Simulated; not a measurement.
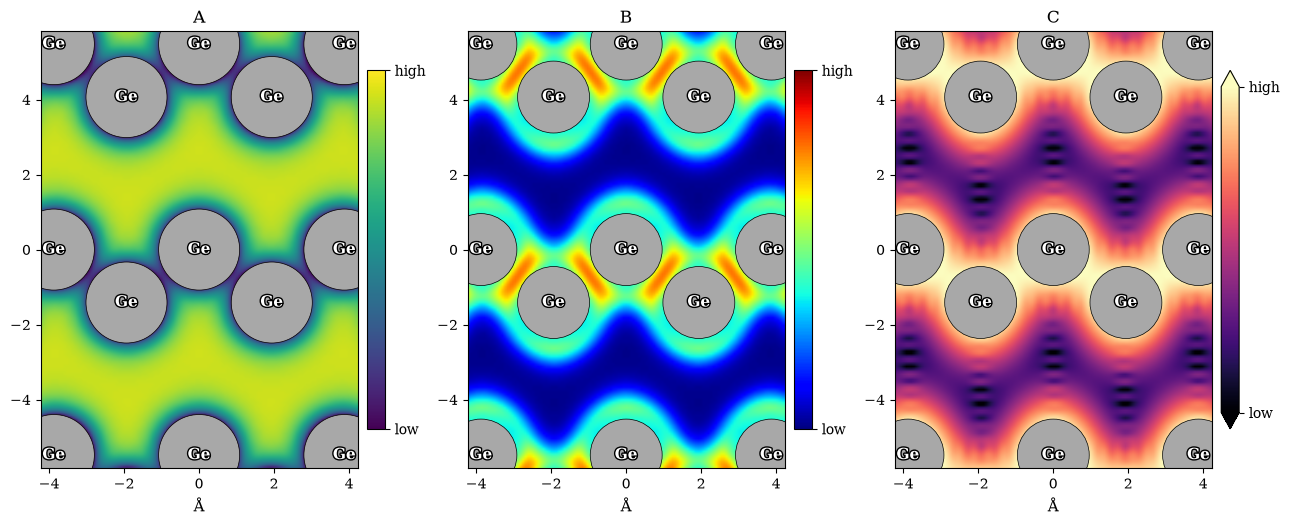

Ge: 3 fields on the (010) plane of the conventional cell, with unlabelled colour scales. Grey discs cover the atomic cores.

Space group Imma (the run itself found P-1); changed on purpose from its base cell (band edges of the strained film's bulk); computed pressure about 4 GPa in this cell.

All numbers below come from DFT r2SCAN, scalar-relativistic, plane waves, PAW.

Match the panels to the quantities (electron localisation function, electrostatic potential energy of an electron and valence pseudo-density).

Answer. Panel A: electrostatic potential energy of an electron (low next to the atoms, rising into the space between them). Panel B: electron localisation function. Panel C: valence pseudo-density. From the grid: Ge–Ge (2.40 Å): ρ is about 0.56 e/Å³ halfway; the ELF peaks at about 0.80 between the atoms (a covalent bond).

Time and hardware: the r2SCAN single point behind this (2 atoms in its input) took 35 s of wall time on 2 threads of Arm Neoverse V2, with a peak memory of 0.78 GiB. The host was shared, so the time is rough. The program was a development build.
